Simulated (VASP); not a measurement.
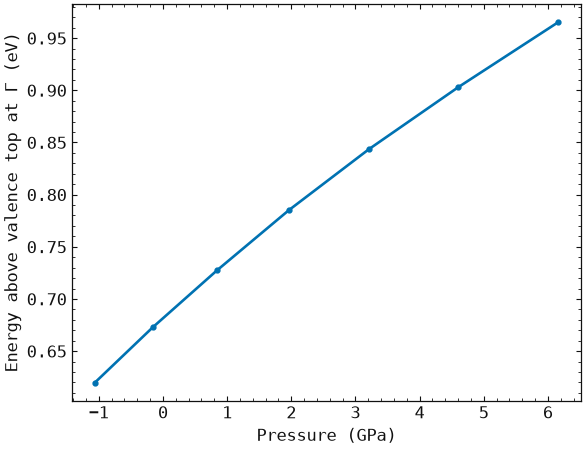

Lowest conduction level at Γ, counted from the valence-band top at Γ.

System: ZnCdSe2, space group P-4m2 (No. 115), 4 atoms in the cell. The cell is scaled at fixed shape and fractional positions. At 25.68 Å³/atom, a = 4.150 Å, c = 5.962 Å (tetragonal axes). Computed with VASP 6.6.1: PBE, VASP PAW PBE potentials, release 64 (Cd, Se, Zn), no spin polarisation, no spin-orbit coupling, 7×7×5 k mesh, 520 eV cutoff.

Q: How does this level move from −1.1 GPa to 6.2 GPa?

A: Γ rises by 0.35 eV.

Q: What is the pressure coefficient?

A: A straight line through the points has a slope of +48 at Γ (meV per GPa).

The values:
| pressure | Γ (eV) | volume (Å³/atom) |
| --- | --- | --- |
| −1.1 GPa | 0.62 | 27.22 |
| −0.2 GPa | 0.67 | 26.70 |
| 0.8 GPa | 0.73 | 26.19 |
| 2.0 GPa | 0.79 | 25.68 |
| 3.2 GPa | 0.84 | 25.16 |
| 4.6 GPa | 0.90 | 24.65 |
| 6.2 GPa | 0.97 | 24.14 |

Spin-orbit coupling is left out, which matters for Se. LDA, GGA and most meta-GGA functionals understate gaps. The cell comes from a database of computed structures, and whether it is the stable form of this composition wasn't checked.

Wall times with 4 atoms in the input: PBE equation of state (6 runs), 36 to 51 s each; PBE single point, 44 s. They ran on one MPI rank of Intel Xeon 6975P-C (Granite Rapids). Launch command: `mpirun -np 1 vasp_std > vasp.out`. The times give a sense of scale, and aren't a controlled comparison. The hosts were shared with other jobs, which can slow a run.
